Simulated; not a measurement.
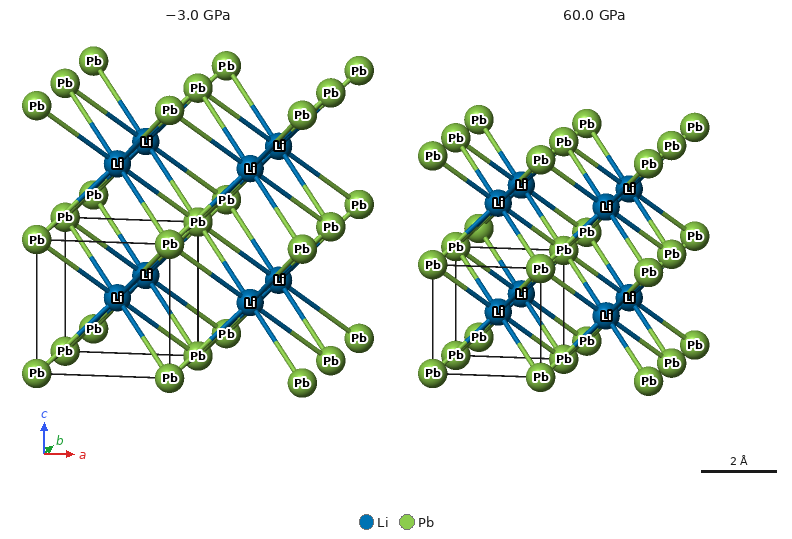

Solid LiPb (set up in Pm-3m), relaxed (cell and atoms) at several target pressures. The picture shows the first and the last member. The picture is a ball-and-stick view of the cell of the calculation, repeated 2 × 2 × 2 with one cell outlined, seen slightly off an axis.

Computed with an electronic-structure code: DFT PBEsol, scalar-relativistic, plane waves, PAW. Settings: plane-wave cutoff 420 eV; k-point mesh 12 × 12 × 12 at −3.0 to 8.0, 14 × 14 × 14 at 15.0 to 60.0 GPa; occupations gaussian; smearing width 0.1 eV; no spin polarisation; cell and atoms relaxed; force threshold 0.008 eV/Å.

```
pressure (GPa)  volume (Å³/atom)  a (Å)
          −3.0            24.029  3.636
           0.0            21.716  3.515
           3.0            20.235  3.433
           8.0            18.559  3.336
          15.0                 ?      ?
          30.0            15.018  3.109
          60.0            12.883  2.954
```

Estimate the missing row from the others, and compare with the calculation.

Answer. Murnaghan's form V = V₀(1 + B′P/B₀)^(−1/B′), with V₀ = 21.716 Å³ from the row at zero pressure, fits the other rows with B₀ = 36.3 GPa and B′ = 3.85 (largest miss 0.046 Å³). At 15.0 GPa it gives 21.716 × (1 + 3.85 × 15.0/36.3)^(−1/3.85) = 16.959 Å³ per atom. The calculation gives 16.998 Å³/atom (a = 3.239 Å). The estimate is 0.039 Å³/atom too low. From the first member to the last: Li–Pb 3.149 → 2.558 Å.

The whole series:

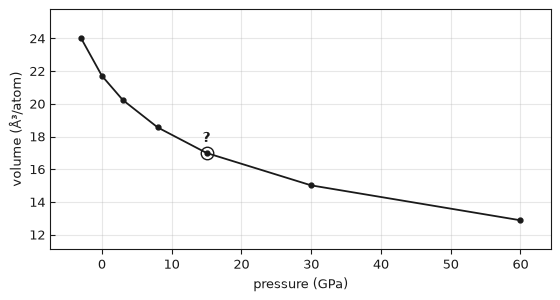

Whether another phase lies lower wasn't checked.

Run times: 7 of the runs behind this (inputs of 2 atoms) took 1.6 to 31 s of wall time each (median 23 s), on 1 to 4 threads of AMD EPYC 9R45 (Zen 5) or Arm Neoverse N1. Of these: PBEsol cell relaxation, 1.6 s on 4 threads. Launch command of the longest: `dft run input.yaml --threads 1 --pin off --max-ram 2560MiB --backend cpu --events-out ev --progress --plain --runs-dir out`. The hosts were shared with other jobs. The program was a development build.
